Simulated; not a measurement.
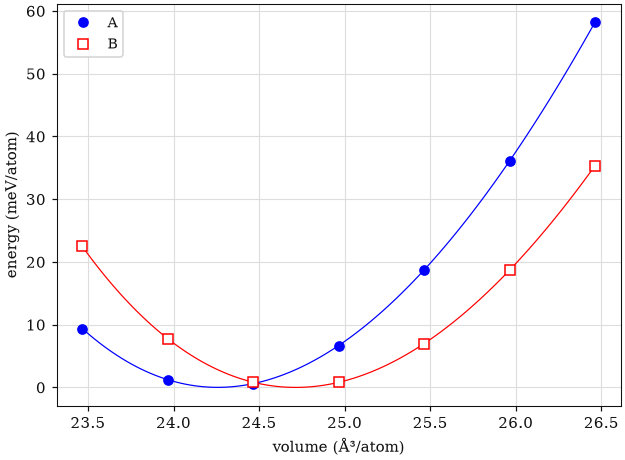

The figure compares two calculations of the energy against volume, each curve from its own zero. The first is for Te₂Mo, space group P6_3/mmc (No. 194).

The cell holds 6 atoms.

Calculation: plane-wave DFT, spinors without magnetism; energies at scaled volumes of the given cell, shape and fractions fixed, counted from the fit's minimum, third-order Birch-Murnaghan fit. Level: LDA, spin-orbit coupling, no spin polarisation.

- k mesh: 9×9×2
- occupations: Fermi–Dirac
- smearing width: 0.05 eV
- potentials: built-in PAW
- wave cutoff: 420 eV
- density cutoff: 1680 eV

In the second, the level changes from LDA to PBEsol.

Which of A and B is the second calculation, and what did the change do?

B. The equilibrium volume rises from 24.26 to 24.71 Å³/atom (+1.9 %) and the bulk modulus falls from 109 to 104 GPa (−4.6 %).

For both, limits of the calculation: the atomic fractions, and in a volume scan the shape, are frozen while scaling, which makes layered, chain and framework solids too stiff.

V0 and the bulk modulus come from third-order Birch–Murnaghan fits.

Cost: 16 timed runs behind this (inputs of 6 atoms) took 38 s to 5.5 min of wall time each (median 45 s), on 2 threads of Arm Neoverse V1. The hosts were shared, so the times are rough. The program was a development build.
